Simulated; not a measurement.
MnH$_{2}$O$_{2}$

Input

```
crystal:
  lattice:
    - [3.6067629179, 0.0, 0.0]
    - [-1.803381459, 3.1235483124, 0.0]
    - [0.0, 0.0, 4.467537]
  atoms:
    - { symbol: Mn, position: [0.3333333333, 0.6666666667, 0.977243] }
    - { symbol: H, position: [0.0, 0.0, 0.017037] }
    - { symbol: H, position: [0.6666666667, 0.3333333333, 0.425462] }
    - { symbol: O, position: [0.0, 0.0, 0.795794] }
    - { symbol: O, position: [0.6666666667, 0.3333333333, 0.206939] }
basis:
  ecutwfc: 420
kpoints:
  mp_grid: { grid: [12, 12, 6] }
hamiltonian:
  xc: pbe
  hubbard: { sites: [{ species: Mn, l: d, u_eff: 4.0 }] }
scf:
  occupations: { method: gaussian, width: 0.05 }
output:
  forces: true
  stress: true
  eigenvalues: true
  write_density: true
  write_potential: true
  elf: true
  volumetric_format: npy
```

Command:

```sh
dft run input.yaml --threads 1 --pin off --max-ram 2560MiB --backend cpu --events-out ev --progress --plain --runs-dir out
```

Below, planes, directions and counts refer to the conventional cell (a = 3.61 Å, b = 3.61 Å, c = 4.47 Å, α = 90.00°, β = 90.00°, γ = 120.00°).

Space group P3m1; a cell that goes back to a database of computed crystals (as listed there, or changed since), not necessarily the ambient phase; not relaxed (largest force 1.2 eV/Å); computed pressure about −12 GPa in this cell; computed without spin polarisation; Hubbard U of 4 eV on Mn d only.

These are results of DFT PBE+U, scalar-relativistic, plane waves, PAW, not measurements.

Predict the valence pseudo-density and electron localisation function between the atoms.

O–H (0.98 Å): ρ is about 3.7 e/Å³ halfway; the ELF climbs to about 1 towards the hydrogen, as it does in any bond to H: a covalent bond by its length.
Mn–O (2.23 Å): ρ at the midpoint is about 0.32 e/Å³; the ELF peaks at about 0.80 in the valence shell of O, 0.6 Å from its nucleus, and is about 0.15 at the midpoint (no shared electron pair shows on this line).
Mn–O (2.32 Å): ρ at the midpoint is about 0.25 e/Å³; the ELF peaks at about 0.85 in the valence shell of O, 0.6 Å from its nucleus, and is about 0.15 at the midpoint (no shared electron pair shows on this line).

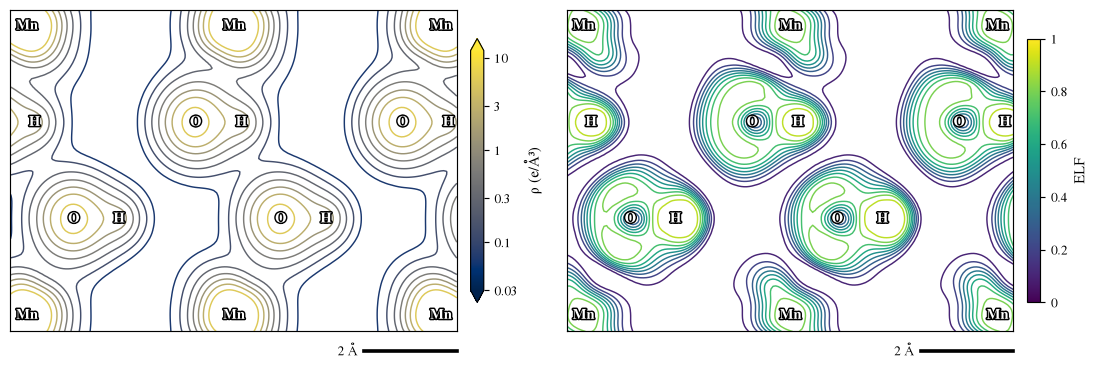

Computed valence pseudo-density and electron localisation function on the (110) plane of the conventional cell, in this order. 

The PBE+U single point behind this (5 atoms in its input) took 35 s (wall time) on one thread of Arm Neoverse V2, with a peak memory of 0.43 GiB. The host was shared, and the program was a development build.
